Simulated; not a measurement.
**SnO₂: density, localisation and related maps**

The calculation's input:

```
crystal:
  lattice:
    - [-2.0000686112, 2.0000686112, 5.1236788559]
    - [2.0000686112, -2.0000686112, 5.1236788559]
    - [2.0000686112, 2.0000686112, -5.1236788559]
  atoms:
    - { symbol: Sn, position: [0.0, 0.0, 0.0] }
    - { symbol: Sn, position: [0.75, 0.25, 0.5] }
    - { symbol: O, position: [0.54652259, 0.04652259, 0.5] }
    - { symbol: O, position: [0.20347741, 0.20347741, 0.0] }
    - { symbol: O, position: [0.95347741, 0.45347741, 0.5] }
    - { symbol: O, position: [0.79652259, 0.79652259, 0.0] }
hamiltonian:
  xc: pbesol
  pseudopotentials: { kind: paw }
kpoints:
  mp_grid: { grid: [9, 9, 9] }
scf:
  occupations: { method: fermi_dirac, width: 0.05 }
output:
  forces: true
  stress: true
  eigenvalues: true
  write_density: true
  write_potential: true
  elf: true
  volumetric_format: npy
relax:
  f_tol: 0.01
  max_steps: 40
  cell: { stress_tol: 0.05 }
```

Command:

```sh
dft run input.yaml --threads 2 --pin off --max-ram 5632MiB --backend cpu --events-out ev --progress --plain --runs-dir out
```

Below, planes, directions and counts refer to the conventional cell (a = 4.01 Å, b = 4.01 Å, c = 10.25 Å, α = 90.00°, β = 90.00°, γ = 90.00°).

The fields are those of the run's last geometry, not of the input's.

Space group I4₁/amd; a cell that goes back to a database of computed crystals (as listed there, or changed since), not necessarily the ambient phase.

These are results of Kohn-Sham DFT of a periodic cell, PBEsol, built-in PAW, not measurements.

The density is the valence pseudo-density of a PAW calculation; it isn't the true density close to the nuclei.

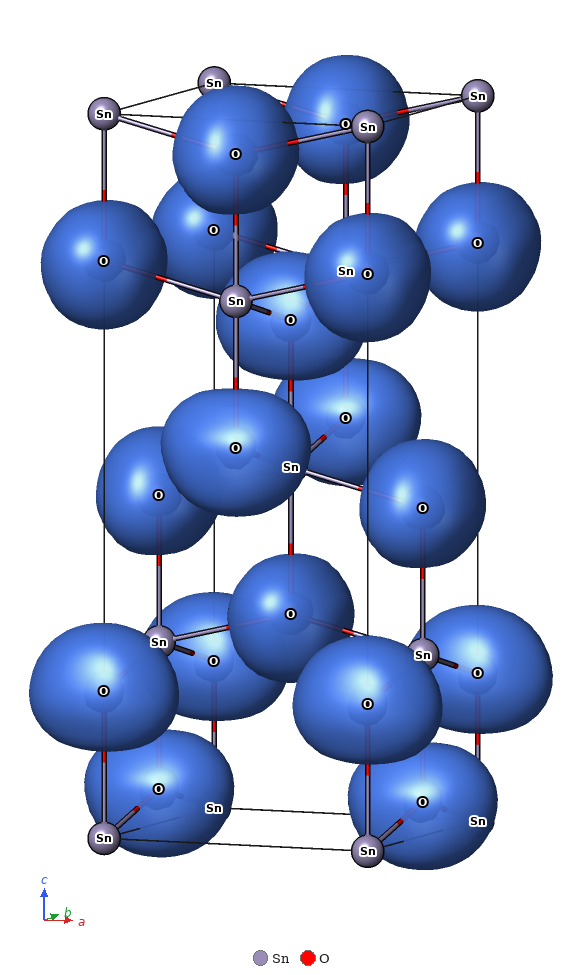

Figure 1. Isosurface of the electron localisation function at 0.6 (blue), seen slightly off an axis. Only the valence region is drawn (cores and ρ < 0.01 e/Å³ removed). Sticks mark near contacts.

Describe the localisation domains.

Answer. At this value the surface marks out eight regions wrapped around O (the valence shell of each), counted in one cell of 12 atoms. Any copies at cell faces, edges or corners count once. Along the contacts the grid gives the following. Sn–O (2.06 Å): the ELF peaks at about 0.80 in the valence shell of O, 0.6 Å from its nucleus, and is about 0.25 at the midpoint (no localised pair shows between them).

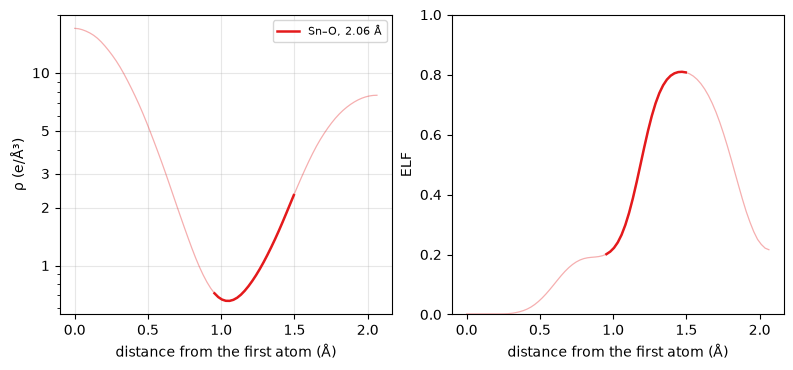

Figure 2. Valence charge density (pseudo) and ELF along straight lines between neighbouring atoms. Thin, pale parts lie inside the atomic spheres.

What can be read from the curves?

Answer. Sn–O (2.06 Å): the density is about 0.66 e/Å³ at the midpoint; the ELF peaks at about 0.80 in the valence shell of O, 0.6 Å from its nucleus, and is about 0.25 at the midpoint; no localised pair shows between them.

Metal or insulator at this level of theory?

Answer. It is gapped, with a Kohn–Sham gap of 1.5 eV on the k-point mesh (the band edges may lie off the mesh, which would make the gap smaller).

Run time: the PBEsol cell relaxation behind this (6 atoms in its input) took 15 s of wall time on 2 threads of AMD EPYC 9R45 (Zen 5), with a peak memory of 0.53 GiB. The host was shared, and the program was a development build.
